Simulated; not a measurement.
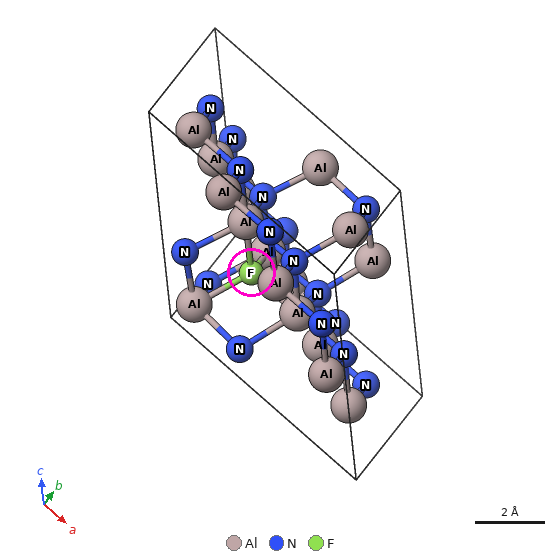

This ball-and-stick model is shown slightly off an axis. Thin lines show the supercell, with boundary atoms drawn in all their periodic places. The host is AlN, in a cell of 32 sites, and the cell is neutral. A ring marks the defect's site.

> Describe the defect.

An interstitial fluorine atom. It is bonded to four Al in a tetrahedral arrangement at about 1.9 Å.

The atoms were relaxed in the host's cell with DFT PBE, scalar-relativistic, plane waves, PAW.

The PBE relaxation behind this (33 atoms in its input) needed 94 s (wall time) on 4 threads of virtual AMD Turin (Zen 5), with a peak memory of 1.4 GiB. The machine was shared, and the program was a development build.
